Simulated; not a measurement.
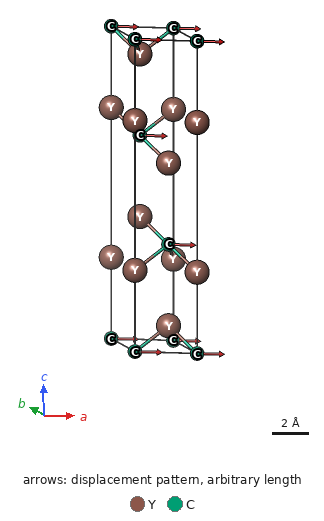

One vibrational mode of crystalline Y2C at the zone centre. The red arrows give the relative displacements of the atoms. A ball-and-stick model of the conventional cell (3 times the calculation's cell), seen slightly off an axis. Lengths and directions refer to the drawn axes.

Theory: DFT PBEsol, scalar-relativistic, plane waves, PAW.

Input file:
```yaml
crystal:
  lattice:
    - [1.7841747852, 1.0300937925, 6.073825892]
    - [-1.7841747852, 1.0300937925, 6.073825892]
    - [0.0, -2.060187585, 6.073825892]
  atoms:
    - { symbol: "Y", position: [0.2602533921, 0.2602533921, 0.2602533921] }
    - { symbol: "Y", position: [0.7397466079, 0.7397466079, 0.7397466079] }
    - { symbol: C, position: [0.0, 0.0, 0.0] }
basis:
  ecutwfc: 420
kpoints:
  mp_grid: { grid: [12, 12, 12] }
hamiltonian:
  xc: pbesol
scf:
  occupations: { method: fermi_dirac, width: 0.15 }
output:
  eigenvalues: true
phonons:
  method: dfpt
  eigenvectors: true
```

Run as
```bash
dft run input.yaml --threads 1 --pin off --max-ram 3072MiB --backend cpu --events-out ev --progress --plain --runs-dir out
```

The frequencies depend somewhat on the k-mesh and the smearing.

Q: What mode is this, and where does it lie in the spectrum?

A: This is the E_u mode (doubly degenerate; one member of the set is drawn) at 351 cm⁻¹, optical level 3 of 4, counted from below, infrared-active by symmetry. The C sublattice moves against the Y sublattice, along a; the kinetic energy is shared as C 94 %, Y 6 %. In this calculation the crystal has no gap, so free carriers would screen its infrared response.

Time and hardware: a run of the PBEsol phonon calculation behind this needed 6 min of wall time on one thread of Arm Neoverse V2, with a peak memory of 1.9 GiB. The host was shared with other jobs. The program was a development build.
